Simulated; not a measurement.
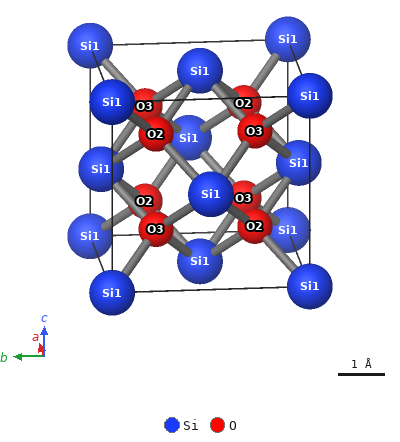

*The structure as given in the input (ball-and-stick view of the cell 4 times as large as that of the calculation, set on its symmetry axes, seen at an oblique angle; atoms are numbered from 1 in the order of the input). An atom can appear more than once, as a periodic image.*

Near neighbours in the periodic cell (some may lie outside the picture): Si has 8 O at 1.91 Å; O has 4 Si at 1.91 Å.

SiO$_{2}$: geometry relaxation (part 1 of 2)

The run: geometry relaxation of SiO$_{2}$ (Fm-3m, 3 atoms in the cell). Method and program: DFT PBE, scalar-relativistic, plane waves, PAW, no spin polarisation.

The structure was made by swapping elements on the sites of another compound; it need not be a known phase. It belongs to a series of runs on one base structure; here: Zr -> Si on all its sites, cell and atoms relaxed. Figures and captions count atoms from 1; the log counts them from 0 in places.

## Input
```yaml
crystal:
  lattice:
    - [0.0, 2.2089046803, 2.2089046803]
    - [2.2089046803, 0.0, 2.2089046803]
    - [2.2089046803, 2.2089046803, 0.0]
  atoms:
    - { symbol: Si, position: [0.0, 0.0, 0.0] }
    - { symbol: O, position: [0.25, 0.25, 0.25] }
    - { symbol: O, position: [0.75, 0.75, 0.75] }
basis:
  ecutwfc: 420
kpoints:
  mp_grid: { grid: [8, 8, 8] }
hamiltonian:
  xc: pbe
scf:
  occupations: { method: gaussian, width: 0.1 }
output:
  forces: true
  stress: true
  eigenvalues: true
relax:
  adjacent_minimum: "off"
  f_tol: 0.05
  max_steps: 60
  cell: { stress_tol: 0.5 }
```

Command:
```bash
dft run input.yaml --threads 2 --pin off --max-ram 5120MiB --backend cpu --events-out ev --progress --plain --runs-dir out
```

## Output
```
Engine: dft, x86_64-unknown-linux-gnu
Pseudopotentials: kind: paw
Pseudopotential: Si, paw, valence charge 4, recommended cutoff 420 eV (normal), Si.paw
Pseudopotential: O, paw, valence charge 6, recommended cutoff 420 eV (normal), O.paw
Functional definition: PBE
  parameter kappa = 0.804
  parameter beta = 0.06672455060314922
  exchange = pbe_x(kappa = kappa, mu = beta*pi^2/3)
  correlation = pbe_c(beta = beta)
Crystal: 3 atoms, lattice volume = 21.556 Å³
Basis set: ecut = 420 eV, 411 PW (Γ), exchange–correlation on 48×48×48 points (8 copies of the dense FFT grid, shifted against one another)
Bands: 12, of which v1, the nominal top of the filled ones, is band 8 counted from 1 (7 counted from 0)
Symmetry: 48 space group operations
Space group: Fm-3m (ITA 225), of the structure as read, at distance tolerance 2.8e-5 Å
k-points: 29 of 512
Non-local potential: Si, projectors of the file, l = 0: 2, l = 1: 2, l = 2: 2
Non-local potential: O, projectors of the file, l = 0: 2, l = 1: 2, l = 2: 1
PAW form: soft (Blöchl's): semilocal exchange-correlation on the pseudo side does not see the compensation charge
PAW one-centre angular grid: Si, 110 points (default); XC on 64 Gauss nodes
PAW one-centre angular grid: O, 110 points (default); XC on 64 Gauss nodes
Initial density: superposition of atomic densities (neutral atoms: chi_scale 0, normalization atom), corrected by the library's trained network
Initial wavefunctions: pseudopotential atomic-orbital guess
Functional: x = pbe(κ = 0.804, μ = 0.2195149727645171), c = pbe(β = 0.06672455060314922)
SCF iter   1: F=—  HF=-1770.014098 eV  |F-HF|=—  |Δ(HF+E_count)|=         —  Δρ=8.69e-3  dr2=1.41e-2  ethr=1.77e-3  ⟨swp⟩=5.1  Hψ=2182  notcnv=0
preconditioner: auto → none  [insulator: Δε(μ)=2.271 eV  Ē_g=17.908 eV  σ=0.100 eV  W_gap=1.00  n_scr=8 (ndim 8)  ℏωp=32.0 eV  f_vac=0.006  D(μ)=0.00/eV (n_scr^D=0)  ε∞_Penn≈4.2]
SCF iter   2: F=—  HF=-1770.010025 eV  |F-HF|=—  |Δ(HF+E_count)|=   4.07e-3  Δρ=2.04e-3  dr2=8.45e-4  ethr=8.82e-5  ⟨swp⟩=1.2  Hψ=610  notcnv=0
SCF iter   3: F=—  HF=-1770.009931 eV  |F-HF|=—  |Δ(HF+E_count)|=   9.41e-5  Δρ=5.17e-4  dr2=2.49e-5  ethr=5.28e-6  ⟨swp⟩=2.7  Hψ=582  notcnv=0
SCF iter   4: F=—  HF=-1770.009988 eV  |F-HF|=—  |Δ(HF+E_count)|=   5.70e-5  Δρ=5.67e-5  dr2=1.93e-7  ethr=1.56e-7  ⟨swp⟩=2.6  Hψ=632  notcnv=0
iter 5 did not close the SCF: its close was put off for the readings that it lacked (scf_convergence_deferred on its scf_iter line)
SCF iter   5: F=-1770.009988 eV  HF=-1770.009988 eV  |F-HF|=7.32e-11  |Δ(HF+E_count)|=   3.90e-7  Δρ=4.76e-6  dr2=3.26e-9  ethr=1.21e-9  ⟨swp⟩=2.2  Hψ=561  notcnv=0
SCF iter   6: F=-1770.009988 eV  HF=-1770.009988 eV  |F-HF|=5.75e-11  |Δ(HF+E_count)|=  6.45e-10  Δρ=3.96e-7  dr2=1.93e-11  ethr=2.04e-11  ⟨swp⟩=1.9  Hψ=1143  notcnv=0
SCF 1 converged in 6 iterations: F = -1770.009988 eV  dr2 = 1.93e-11
  greatest PAW one-centre occupation: 0.876 electrons in one spin orbital (limit 2), on the O atom at site 2 (counted from 0), in its partial waves of l = 0
relax step   1: F+E_penalty+E_count = -1770.00998801 eV  Δ(F+E_penalty+E_count) = +0.000e0 eV  max|allowed force component| = 1.002e-17 eV/Å  Δτ_max = 0.0000 Å  P = +36.784 GPa  Ω = 21.556 Å³  (6 SCF iters, dr2 threshold 1.00e-7 eV, accepted)
Crystal: 3 atoms, lattice volume = 22.559 Å³
Basis set: ecut = 420 eV, 459 PW (Γ), exchange–correlation on 48×48×48 points (8 copies of the dense FFT grid, shifted against one another)
Initial density: handed on by an earlier stage of this run
Initial wavefunctions: those handed on with the density
iter 1 solved again at ethr=2.18e-4 eV; its pass at ethr=3.10e-3 eV (dr2=3.49e-2 eV) is discarded
SCF iter   1: F=—  HF=-1770.185630 eV  |F-HF|=—  |Δ(HF+E_count)|=         —  Δρ=1.39e-2  dr2=3.43e-2  ethr=2.18e-4  ⟨swp⟩=1.0  Hψ=2385  notcnv=0
preconditioner: auto → none  [insulator: Δε(μ)=1.964 eV  Ē_g=17.167 eV  σ=0.100 eV  W_gap=1.00  n_scr=8 (ndim 8)  ℏωp=31.3 eV  f_vac=0.010  D(μ)=0.00/eV (n_scr^D=0)  ε∞_Penn≈4.3]
SCF iter   2: F=—  HF=-1770.176757 eV  |F-HF|=—  |Δ(HF+E_count)|=   8.87e-3  Δρ=5.20e-3  dr2=3.81e-3  ethr=2.14e-4  ⟨swp⟩=2.0  Hψ=664  notcnv=0
SCF iter   3: F=—  HF=-1770.175757 eV  |F-HF|=—  |Δ(HF+E_count)|=   1.00e-3  Δρ=1.41e-3  dr2=3.54e-4  ethr=2.38e-5  ⟨swp⟩=2.3  Hψ=530  notcnv=0
SCF iter   4: F=—  HF=-1770.175797 eV  |F-HF|=—  |Δ(HF+E_count)|=   4.00e-5  Δρ=1.56e-4  dr2=3.81e-6  ethr=2.21e-6  ⟨swp⟩=2.3  Hψ=586  notcnv=0
SCF iter   5: F=—  HF=-1770.175846 eV  |F-HF|=—  |Δ(HF+E_count)|=   4.93e-5  Δρ=8.83e-6  dr2=1.45e-8  ethr=2.38e-8  ⟨swp⟩=2.6  Hψ=598  notcnv=0
SCF iter   6: F=-1770.175846 eV  HF=-1770.175846 eV  |F-HF|=7.04e-10  |Δ(HF+E_count)|=   4.70e-9  Δρ=1.78e-6  dr2=3.47e-10  ethr=9.08e-11  ⟨swp⟩=1.4  Hψ=1113  notcnv=0
SCF 2 converged in 6 iterations: F = -1770.175846 eV  dr2 = 3.47e-10
  greatest PAW one-centre occupation: 0.874 electrons in one spin orbital (limit 2), on the O atom at site 2 (counted from 0), in its partial waves of l = 0
relax step   2: F+E_penalty+E_count = -1770.17584601 eV  Δ(F+E_penalty+E_count) = -1.659e-1 eV  max|allowed force component| = 4.163e-17 eV/Å  Δτ_max = 0.0000 Å  P = +18.740 GPa  Ω = 22.559 Å³  energy of the carried Pulay correction = -6.079e-3 eV  (6 SCF iters, dr2 threshold 3.00e-7 eV, accepted)
Crystal: 3 atoms, lattice volume = 23.705 Å³
iter 1 solved again at ethr=2.51e-4 eV; its pass at ethr=3.10e-3 eV (dr2=4.02e-2 eV) is discarded
SCF iter   1: F=—  HF=-1770.252580 eV  |F-HF|=—  |Δ(HF+E_count)|=         —  Δρ=1.43e-2  dr2=3.92e-2  ethr=2.51e-4  ⟨swp⟩=1.0  Hψ=2425  notcnv=0
preconditioner: auto → none  [insulator: Δε(μ)=1.849 eV  Ē_g=16.514 eV  σ=0.100 eV  W_gap=1.00  n_scr=8 (ndim 8)  ℏωp=30.5 eV  f_vac=0.013  D(μ)=0.00/eV (n_scr^D=0)  ε∞_Penn≈4.4]
SCF iter   2: F=—  HF=-1770.243028 eV  |F-HF|=—  |Δ(HF+E_count)|=   9.55e-3  Δρ=5.85e-3  dr2=5.25e-3  ethr=2.45e-4  ⟨swp⟩=2.0  Hψ=665  notcnv=0
SCF iter   3: F=—  HF=-1770.241648 eV  |F-HF|=—  |Δ(HF+E_count)|=   1.38e-3  Δρ=1.49e-3  dr2=4.18e-4  ethr=3.28e-5  ⟨swp⟩=2.2  Hψ=511  notcnv=0
SCF iter   4: F=—  HF=-1770.241715 eV  |F-HF|=—  |Δ(HF+E_count)|=   6.77e-5  Δρ=1.54e-4  dr2=4.37e-6  ethr=2.61e-6  ⟨swp⟩=2.5  Hψ=594  notcnv=0
SCF iter   5: F=—  HF=-1770.241772 eV  |F-HF|=—  |Δ(HF+E_count)|=   5.68e-5  Δρ=1.20e-5  dr2=3.41e-8  ethr=2.73e-8  ⟨swp⟩=2.6  Hψ=596  notcnv=0
SCF iter   6: F=-1770.241772 eV  HF=-1770.241772 eV  |F-HF|=1.05e-9  |Δ(HF+E_count)|=   7.61e-9  Δρ=2.17e-6  dr2=6.24e-10  ethr=2.13e-10  ⟨swp⟩=2.0  Hψ=1150  notcnv=0
SCF 3 converged in 6 iterations: F = -1770.241772 eV  dr2 = 6.24e-10
  greatest PAW one-centre occupation: 0.873 electrons in one spin orbital (limit 2), on the O atom at site 2 (counted from 0), in its partial waves of l = 0
relax step   3: F+E_penalty+E_count = -1770.24177196 eV  Δ(F+E_penalty+E_count) = -6.593e-2 eV  max|allowed force component| = 6.322e-17 eV/Å  Δτ_max = 0.0000 Å  P = +2.179 GPa  Ω = 23.705 Å³  energy of the carried Pulay correction = -1.269e-2 eV  (6 SCF iters, dr2 threshold 3.00e-7 eV, accepted)
Crystal: 3 atoms, lattice volume = 23.879 Å³
iter 1 solved again at ethr=5.04e-6 eV; its pass at ethr=3.10e-3 eV (dr2=8.07e-4 eV) is discarded
SCF iter   1: F=—  HF=-1770.242127 eV  |F-HF|=—  |Δ(HF+E_count)|=         —  Δρ=2.02e-3  dr2=7.85e-4  ethr=5.04e-6  ⟨swp⟩=1.1  Hψ=2101  notcnv=0
preconditioner: auto → none  [insulator: Δε(μ)=1.847 eV  Ē_g=16.474 eV  σ=0.100 eV  W_gap=1.00  n_scr=8 (ndim 8)  ℏωp=30.4 eV  f_vac=0.006  D(μ)=0.00/eV (n_scr^D=0)  ε∞_Penn≈4.4]
SCF iter   2: F=—  HF=-1770.241913 eV  |F-HF|=—  |Δ(HF+E_count)|=   2.14e-4  Δρ=5.25e-4  dr2=6.27e-5  ethr=4.91e-6  ⟨swp⟩=2.5  Hψ=565  notcnv=0
SCF iter   3: F=—  HF=-1770.241961 eV  |F-HF|=—  |Δ(HF+E_count)|=   4.78e-5  Δρ=1.20e-4  dr2=1.99e-6  ethr=3.92e-7  ⟨swp⟩=2.7  Hψ=585  notcnv=0
iter 4 did not close the SCF: its close was put off for the readings that it lacked (scf_convergence_deferred on its scf_iter line)
SCF iter   4: F=-1770.241962 eV  HF=-1770.241962 eV  |F-HF|=2.85e-9  |Δ(HF+E_count)|=   9.07e-7  Δρ=5.61e-6  dr2=5.41e-9  ethr=1.25e-8  ⟨swp⟩=2.7  Hψ=568  notcnv=0
iter 5 did not close the SCF: its close was put off for the readings that it lacked (scf_convergence_deferred on its scf_iter line)
SCF iter   5: F=-1770.241962 eV  HF=-1770.241962 eV  |F-HF|=2.18e-11  |Δ(HF+E_count)|=   5.16e-9  Δρ=7.60e-7  dr2=1.07e-10  ethr=3.38e-11  ⟨swp⟩=2.0  Hψ=567  notcnv=0
SCF iter   6: F=-1770.241962 eV  HF=-1770.241962 eV  |F-HF|=1.82e-12  |Δ(HF+E_count)|=  3.32e-11  Δρ=8.96e-8  dr2=1.03e-12  ethr=1.00e-12  ⟨swp⟩=1.0  Hψ=1020  notcnv=0
SCF 4 converged in 6 iterations: F = -1770.241962 eV  dr2 = 1.03e-12
relax step   4: F+E_penalty+E_count = -1770.24196180 eV  Δ(F+E_penalty+E_count) = -1.898e-4 eV  max|allowed force component| = 6.014e-17 eV/Å  Δτ_max = 0.0000 Å  P = -0.021 GPa  Ω = 23.879 Å³  energy of the carried Pulay correction = -1.366e-2 eV  (6 SCF iters, dr2 threshold 3.00e-7 eV, accepted)
Initial wavefunctions: pseudopotential atomic-orbital guess (no wavefunctions were taken with the density)
iter 1 solved again at ethr=5.54e-7 eV; its pass at ethr=3.10e-3 eV (dr2=8.86e-5 eV) is discarded
SCF iter   1: F=—  HF=-1770.267046 eV  |F-HF|=—  |Δ(HF+E_count)|=         —  Δρ=1.49e-3  dr2=8.04e-5  ethr=5.54e-7  ⟨swp⟩=2.7  Hψ=3026  notcnv=0
preconditioner: auto → none  [insulator: Δε(μ)=1.863 eV  Ē_g=16.484 eV  σ=0.100 eV  W_gap=1.00  n_scr=8 (ndim 8)  ℏωp=30.4 eV  f_vac=0.006  D(μ)=0.00/eV (n_scr^D=0)  ε∞_Penn≈4.4]
SCF iter   2: F=—  HF=-1770.267218 eV  |F-HF|=—  |Δ(HF+E_count)|=   1.73e-4  Δρ=6.60e-4  dr2=1.23e-5  ethr=5.02e-7  ⟨swp⟩=2.7  Hψ=566  notcnv=0
SCF iter   3: F=—  HF=-1770.267267 eV  |F-HF|=—  |Δ(HF+E_count)|=   4.84e-5  Δρ=1.07e-4  dr2=3.30e-7  ethr=7.70e-8  ⟨swp⟩=2.7  Hψ=572  notcnv=0
SCF iter   4: F=—  HF=-1770.267269 eV  |F-HF|=—  |Δ(HF+E_count)|=   1.98e-6  Δρ=6.40e-6  dr2=2.96e-9  ethr=2.06e-9  ⟨swp⟩=2.0  Hψ=572  notcnv=0
iter 5 did not close the SCF: its close was put off for the readings that it lacked (scf_convergence_deferred on its scf_iter line)
SCF iter   5: F=-1770.267269 eV  HF=-1770.267269 eV  |F-HF|=1.23e-11  |Δ(HF+E_count)|=   4.62e-9  Δρ=4.74e-7  dr2=3.03e-11  ethr=1.85e-11  ⟨swp⟩=2.4  Hψ=589  notcnv=0
SCF iter   6: F=-1770.267269 eV  HF=-1770.267269 eV  |F-HF|=4.55e-13  |Δ(HF+E_count)|=  2.23e-11  Δρ=1.92e-8  dr2=4.01e-14  ethr=1.00e-12  ⟨swp⟩=2.0  Hψ=1030  notcnv=0
SCF 5 converged in 6 iterations: F = -1770.267269 eV  dr2 = 4.01e-14
  greatest PAW one-centre occupation: 0.872 electrons in one spin orbital (limit 2), on the O atom at site 2 (counted from 0), in its partial waves of l = 0
relax step   5: F+E_penalty+E_count = -1770.26726879 eV  Δ(F+E_penalty+E_count) = -2.531e-2 eV  max|allowed force component| = 5.397e-17 eV/Å  Δτ_max = 0.0000 Å  P = +1.709 GPa  Ω = 23.879 Å³  stress off target by 1.71e0 GPa  SCF on the basis re-selected at this cell (its energy is not comparable with the rows above)  (6 SCF iters)
basis re-selected at this cell: Δ(F+E_penalty+E_count) = -2.531e-2 eV, ΔP = +1.730 GPa vs the last step (what re-selecting the basis moved, of the pressure what is left beyond the Pulay correction that the steps carried, after the strain that the cell walked since its last selection, with what the two solves' SCF thresholds leave and, on support functions, any second-order correction that the steps lacked; it is no measure of the basis error at this ecutwfc). This SCF's stress stands 1.71e0 GPa from its target on what of the cell is left free (relax.cell.stress_tol is 5.00e-1 GPa) and its largest allowed force component is 5.40e-17 eV/Å (relax.f_tol is 5.00e-2 eV/Å): not within both, so this SCF does not close the relaxation
Crystal: 3 atoms, lattice volume = 24.015 Å³
iter 1 solved again at ethr=3.07e-6 eV; its pass at ethr=3.10e-3 eV (dr2=4.91e-4 eV) is discarded
```
